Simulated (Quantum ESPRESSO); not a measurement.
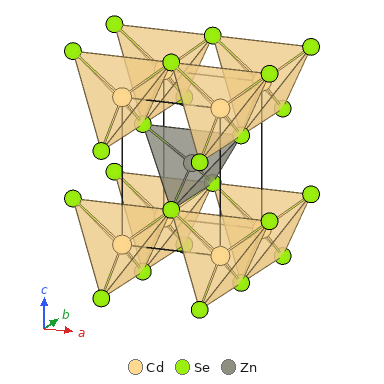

System: ZnCdSe₂, space group P-4m2 (No. 115). The picture shows the conventional cell.

Structure:
```
Cd Se Zn
1.0
     4.15045    0.00000    0.00000
     0.00000    4.15045    0.00000
     0.00000    0.00000    5.96197
Cd Se Zn
1 2 1
Cartesian
  0.0000 0.0000 0.0000
  2.0752 0.0000 1.6331
  0.0000 2.0752 4.3289
  2.0752 2.0752 2.9810
```

Method: plane-wave DFT, no spin polarisation; energies at scaled volumes of the given cell, shape and fractions fixed, counted from the fit's minimum, third-order Birch-Murnaghan fit (Quantum ESPRESSO 7.5). Level: PBE.

| setting | value |
| --- | --- |
| k mesh | 7×7×5 |
| occupations | Fermi–Dirac |
| smearing width | 0.05 eV |
| potentials | SSSP 1.3 efficiency PBE |
| wave cutoff | 816.3 eV |
| density cutoff | 6531 eV |

Predict the energy against volume. The volume takes the values 24.14, 24.65, 25.16, 25.68, 26.19, 26.70, 27.22 Å³/atom.

A third-order Birch–Murnaghan fit gives V0 = 26.53 Å³/atom, B0 = 50.4 GPa and B′ = 4.6. The energy is 40.70 meV/atom at volume 24.14 Å³/atom and 2.64 meV/atom at 27.22 Å³/atom; the lowest computed point is at volume 26.70 Å³/atom (0.17 meV/atom), and no other minimum shows.

```tsv
volume (Å³/atom)	energy (meV/atom)
24.14	40.70
24.65	24.17
25.16	12.30
25.68	4.63
26.19	0.72
26.70	0.17
27.22	2.64
```

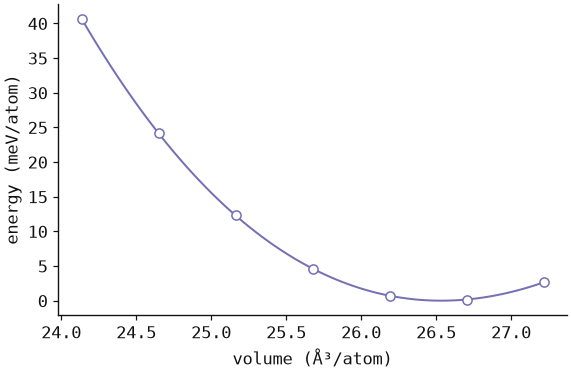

Keep in mind: shape and atomic fractions are frozen while scaling, which makes layered, chain and framework solids too stiff.

Run time: the PBE equation of state behind this (4 atoms in its input) needed 23 min (wall time) on 2 threads of Arm Neoverse V1. Launch command: `OMP_NUM_THREADS=2 pw.x -in pw.in > pw.out`. The host was shared, so the time is rough.
